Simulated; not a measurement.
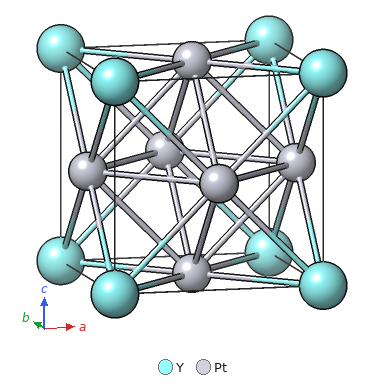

System: YPt₃, space group Pm-3m (No. 221). The picture shows the conventional cell.

Starting cell:
```
CELL_PARAMETERS angstrom
4.07610 0.00000 0.00000
0.00000 4.07610 0.00000
0.00000 0.00000 4.07610
ATOMIC_POSITIONS crystal
Y 0.00000 0.00000 0.00000
Pt 0.00000 0.50000 0.50000
Pt 0.50000 0.00000 0.50000
Pt 0.50000 0.50000 0.00000
```

Input of one of the runs behind the figure:
```
crystal:
  lattice:
    - [4.08964196, 0.0, 0.0]
    - [0.0, 4.08964196, 0.0]
    - [0.0, 0.0, 4.08964196]
  atoms:
    - { symbol: "Y", position: [0.0, 0.0, 0.0] }
    - { symbol: Pt, position: [0.0, 0.5, 0.5] }
    - { symbol: Pt, position: [0.5, 0.0, 0.5] }
    - { symbol: Pt, position: [0.5, 0.5, 0.0] }
kpoints:
  mp_grid: { grid: [8, 8, 8] }
scf:
  occupations: { method: fermi_dirac, width: 0.08 }
hamiltonian:
  xc: pbesol
  pseudopotentials: { kind: paw }
output:
  forces: true
  stress: true
  eigenvalues: true
  efg: { contact_densities: true }
```

Launched with:
```bash
dft run input.yaml --threads 1 --pin off --max-ram 4096MiB --backend cpu --events-out ev --progress --plain --runs-dir out
```

Computed with an electronic-structure code: periodic Kohn-Sham DFT of a crystal at fixed atoms, scaled to the stated factor times the given cell; pressure positive in compression. Level: PBEsol.

method frozen-core PAW; relativity scalar; k mesh 8×8×8; occupations Fermi–Dirac; smearing width 0.08 eV; wave cutoff 420 eV; PAW set soft_2.

V(given) is 16.93 Å³/atom.

Describe the result: the pressure against V/V(given). The V/V(given) takes the values 0.94, 0.98, 1.01, 1.04.

The pressure falls from 11.8 GPa at V/V(given) 0.94 to −8.3 GPa at 1.04, and changes sign near 0.99.

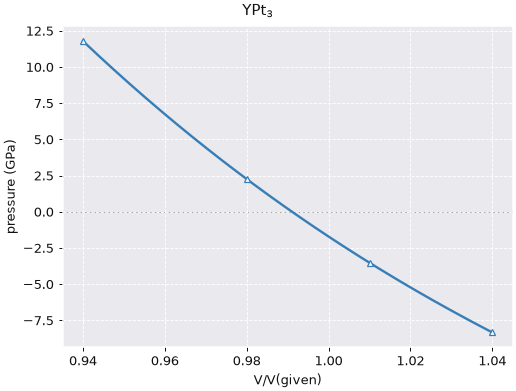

Note: PAW files made with PBE; field gradient without spin-orbit coupling on heavy atoms; no gap: field gradients move with the k mesh; no spin-orbit coupling on heavy atoms.

Timing: 4 timed runs behind this (inputs of 4 atoms) took 6.8 to 8.8 s of wall time each, on one thread of Arm Neoverse V1. The hosts were shared, and the program was a development build.
